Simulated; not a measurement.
SiNi (slab)

Input file:

```
crystal:
  lattice:
    - [3.055283566, 0.0, 0.0]
    - [0.0, 3.2583147222, 0.0]
    - [0.0, 0.0, 24.941752504]
  atoms:
    - { symbol: Si, position: [0.0, 0.0, 0.3407940159] }
    - { symbol: Ni, position: [0.5, 0.5, 0.3758171614] }
    - { symbol: Ni, position: [0.0, 0.0, 0.4353673192] }
    - { symbol: Si, position: [0.5, 0.5, 0.4703904646] }
    - { symbol: Si, position: [0.0, 0.0, 0.5296095354] }
    - { symbol: Ni, position: [0.5, 0.5, 0.5646326808] }
    - { symbol: Ni, position: [0.0, 0.0, 0.6241828386] }
    - { symbol: Si, position: [0.5, 0.5, 0.6592059841] }
basis:
  ecutwfc: 420
kpoints:
  mp_grid: { grid: [9, 9, 1] }
hamiltonian:
  xc: pbe
scf:
  occupations: { method: gaussian, width: 0.1 }
output:
  forces: true
  eigenvalues: true
  write_density: true
  write_potential: true
  elf: true
  volumetric_format: npy
relax:
  adjacent_minimum: "off"
  f_tol: 0.03
  max_steps: 70
  constraints: [{ sites: [0, 1, 2, 3] }]
efield:
  axis: 3
  dipole_correction: true
  ramp_width: 0.04
```

Run with:

```sh
dft run input.yaml --threads 2 --pin off --max-ram 5120MiB --backend cpu --events-out ev --progress --plain --runs-dir out
```

Computed without spin polarisation.

All numbers below come from DFT PBE, scalar-relativistic, plane waves, PAW.

Predict the valence pseudo-density and electron localisation function between the atoms.

Answer. Si–Ni (2.36 Å): the density is about 0.45 e/Å³ at the midpoint; the ELF peaks at about 0.80 in the valence shell of Si, 0.9 Å from its nucleus, and is about 0.50 at the midpoint.

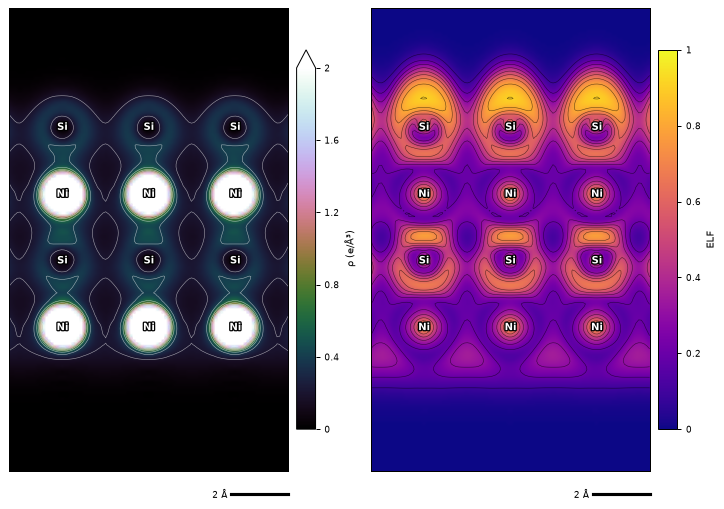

Computed valence pseudo-density and electron localisation function on the (010) plane of the calculation cell, a cut from vacuum to vacuum, in this order. 

A run of the PBE relaxation behind this (8 atoms in its input) took 80 s of wall time on 2 threads of Arm Neoverse V2, with a peak memory of 0.63 GiB. The host was shared with other jobs. The program was a development build.
